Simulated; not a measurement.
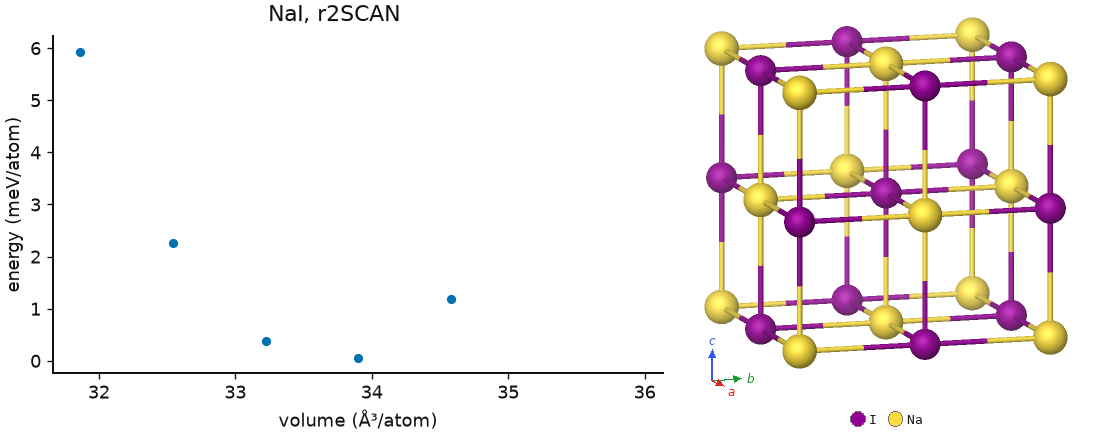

The figure shows the energy against volume for NaI, space group Fm-3m (No. 225). The conventional cell is drawn beside the plot.

The given structure:
```cif
data_structure
_symmetry_space_group_name_H-M 'P 1'
_symmetry_Int_Tables_number 1
_cell_length_a 4.5770
_cell_length_b 4.5770
_cell_length_c 4.5770
_cell_angle_alpha 60.000
_cell_angle_beta 60.000
_cell_angle_gamma 60.000
_cell_volume 67.80
loop_
_atom_site_label
_atom_site_type_symbol
_atom_site_fract_x
_atom_site_fract_y
_atom_site_fract_z
_atom_site_occupancy
I1 I 0.50000 0.50000 0.50000 1
Na1 Na 0.00000 0.00000 0.00000 1
```

Method: all-electron LAPW DFT, no spin polarisation; energies at scaled volumes of the given cell, shape and fractions fixed, counted from the fit's minimum, third-order Birch-Murnaghan fit. Level: r2SCAN.

- k mesh: 7×7×7
- occupations: Fermi–Dirac
- smearing width: 0.05 eV
- potentials: all electron LAPW, scalar relativistic
- program settings: basis error eV/atom 0.001

The points at volume 35.25 Å³/atom and 35.93 Å³/atom are left out of the plot. What values does the calculation give there?

```tsv
volume (Å³/atom)	energy (meV/atom)
35.25	3.57
35.93	7.05
```

Timing: a run of the r2SCAN equation of state behind this (2 atoms in its input) took 28 s of wall time on one thread of Arm Neoverse V2. The host was shared, so the time is rough. The program was a development build.
